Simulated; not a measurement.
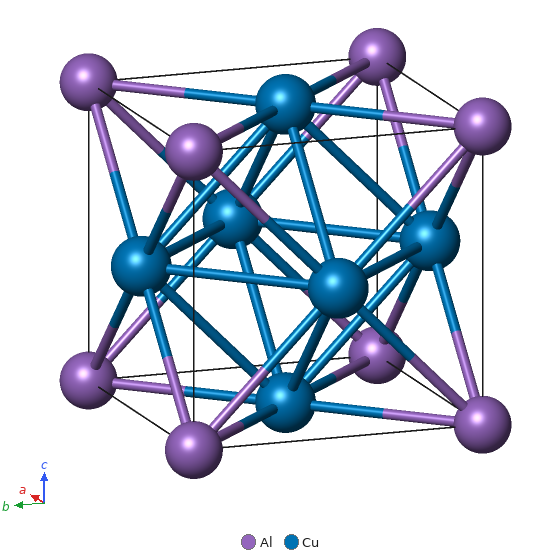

This ball-and-stick model is shown from a general direction. Atoms at the boundary of the simulation cell (the box) are drawn once for each face, edge or corner they touch.

The program read this input:
```yaml
crystal:
  lattice:
    - [3.7563188871, 0.0, 0.0]
    - [0.0, 3.7563188871, 0.0]
    - [0.0, 0.0, 3.7563188871]
  atoms:
    - { symbol: Al, position: [0.0, 0.0, 0.0] }
    - { symbol: Cu, position: [0.5, 0.5, 0.0] }
    - { symbol: Cu, position: [0.5, 0.0, 0.5] }
    - { symbol: Cu, position: [0.0, 0.5, 0.5] }
basis:
  ecutwfc: 500
kpoints:
  mp_grid: { grid: [12, 12, 12] }
hamiltonian:
  xc: r2scan
scf:
  occupations: { method: gaussian, width: 0.1 }
output:
  forces: true
  stress: true
  eigenvalues: true
```

Results below were computed with DFT r2SCAN, scalar-relativistic, plane waves, PAW; the settings were a cutoff energy of 500 eV, k-point mesh 12×12×12, Gaussian smearing of 0.1 eV, no spin polarisation.

### Is the electronic structure metallic or gapped?

No gap: in this calculation bands cross the Fermi level.

### What is the computed pressure?

The computed pressure is -11.3 GPa (stretched: it would shrink).

The initial geometry was a structure listed in the Materials Project. The cell was then strained or its atoms displaced on purpose. The program was used for an electronic-structure calculation on it.

At this level of theory the cell isn't at rest (stretched, at -11 GPa), so its distances can differ from those at equilibrium, the more so the softer the solid.

The r2SCAN single point behind this (4 atoms in its input) took 9.4 s of wall time on one thread (processor not recorded). The program was a development build.
